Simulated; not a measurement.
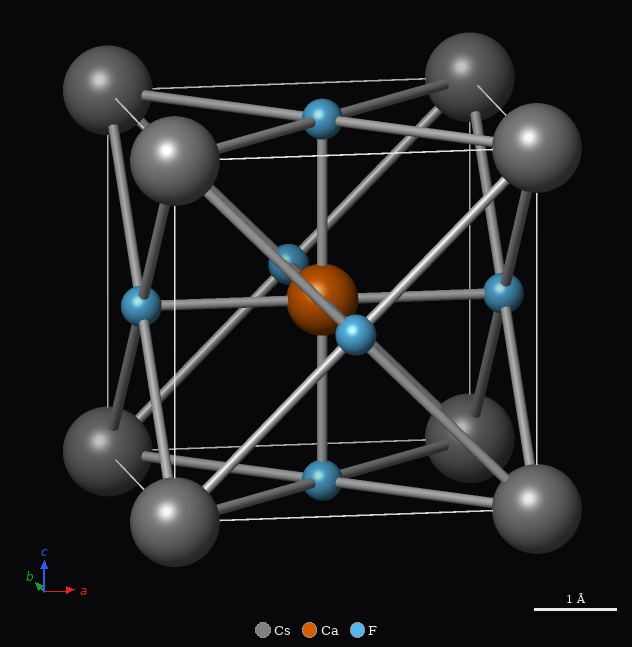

Ball-and-stick drawing of the structure, looking slightly off an axis. One conventional unit cell is framed, with atoms on its boundary repeated.

CsCaF₃, space group Pm-3m (No. 221), a = 4.52 Å, b = 4.52 Å, c = 4.52 Å, α = 90.00°, β = 90.00°, γ = 90.00°.

Method used: DFT, r2SCAN, plane waves, PAW. It ran with a 500 eV plane-wave basis, k-point mesh 6×6×6, no spin polarisation.

> Is it a metal or an insulator at this level of theory?

An insulator at this level, with a gap of 8.05 eV, indirect; the smallest direct gap is 8.07 eV.

> What is the mean of the ε∞ tensor's diagonal?

ε∞ averages 2.3.

Its origin is a structure listed in the Materials Project. Earlier steps of the study may have refined or changed the cell and positions. The program was used for an electronic-structure calculation on it.

The run behind this (5 atoms in its input) took 27 s (wall time) on 2 threads of AMD EPYC 7R13 (Zen 3), with a peak memory of 1.4 GiB. The host was shared with other jobs. The program was a development build.
